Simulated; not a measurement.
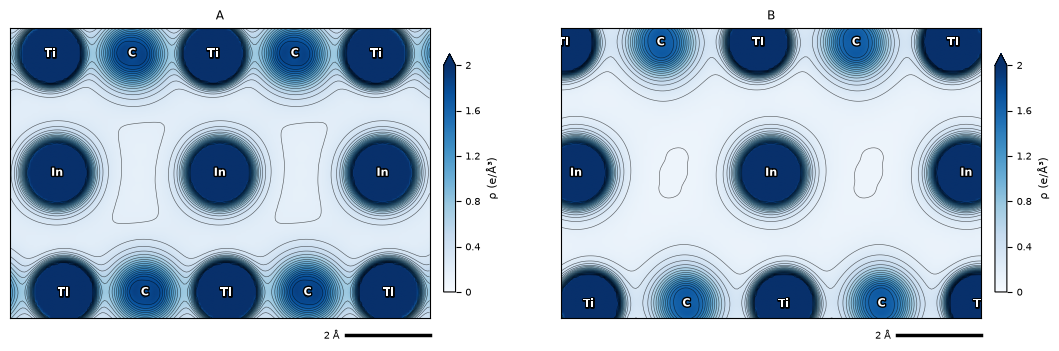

Ti3InC. The valence pseudo-density of two cells that differ in size and shape, on the (011̄) plane of each (indices in the axes of the calculation cell), at one length scale and on one colour scale: B has 18.2 Å³ an atom and A 12.7.

Level of theory: DFT PBEsol, scalar-relativistic, plane waves, PAW.

The density is the valence pseudo-density of a PAW calculation; it isn't the true density close to the nuclei.

The larger cell:

```
Ti In C
1.0
     4.66080   -0.30799    0.00000
    -0.30799    4.66080    0.00000
     0.00000    0.00000    4.19892
Ti In C
3 1 1
Direct
  0.50000 0.50000 0.00000
  0.50000 0.00000 0.50000
  0.00000 0.50000 0.50000
  0.00000 0.00000 0.00000
  0.50000 0.50000 0.50000
```

The smaller cell: a = 3.894 Å, b = 3.894 Å, c = 4.199 Å, α = 90.00°, β = 90.00°, γ = 94.53°.

**What does the compression do to the bonding and the properties?**

From the larger cell to the smaller, one Ti–C contact goes from 2.34 to 1.95 Å, and the density at its midpoint from 0.35 to 0.76 e/Å³; the pressure goes from −19 to 36 GPa.

Time and hardware: of two timed runs behind this (PBEsol single point; inputs of 5 atoms), the shorter took 34 s of wall time and the longer 51 s, on 2 threads of Arm Neoverse N1. The hosts were shared with other jobs. The program was a development build.
